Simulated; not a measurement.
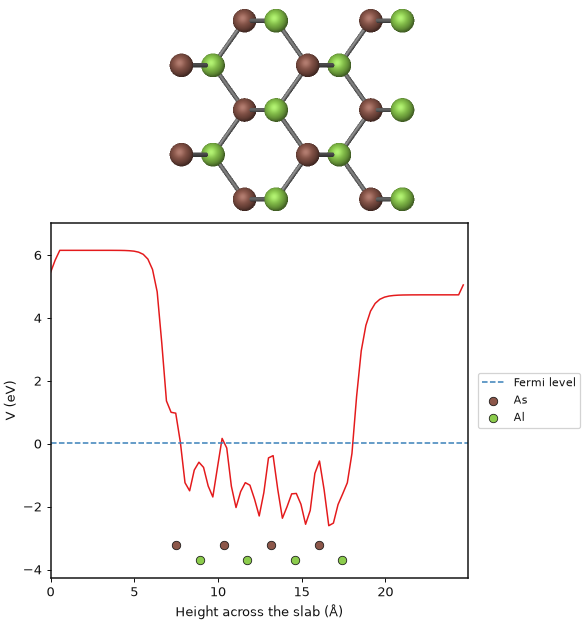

Plane-averaged electrostatic potential energy of an electron across the slab; circles at the bottom mark the heights of the atoms. The structure is drawn too. System: a (100) slab cut from AlAs (F-43m), unrelaxed, ended by Al above and As below, 8 atoms in the cell. DFT PBEsol, scalar-relativistic, plane waves, PAW, no spin polarisation, 7×7×1 k mesh, 420 eV cutoff.

The work function is 4.71 eV at the right face and 6.12 eV at the left. The vacuum level is 1.42 eV higher at the left than at the right, so the slab carries a dipole along its normal; the ramp in the vacuum, at or near the edge of the plot, is the dipole correction that keeps each side flat. The outermost atoms are 9.9 Å apart, which leaves 15.0 Å of vacuum in a cell 24.9 Å high.

The atoms aren't at rest in this cell (largest force 0.4 eV/Å), so the relaxed material can differ.

Cost: the PBEsol single point behind this (8 atoms in its input) needed 94 s on one thread of Intel Xeon at 2.5 GHz (Skylake/Cascade Lake), with a peak memory of 0.6 GiB. The host was shared with other jobs. The program was a development build.
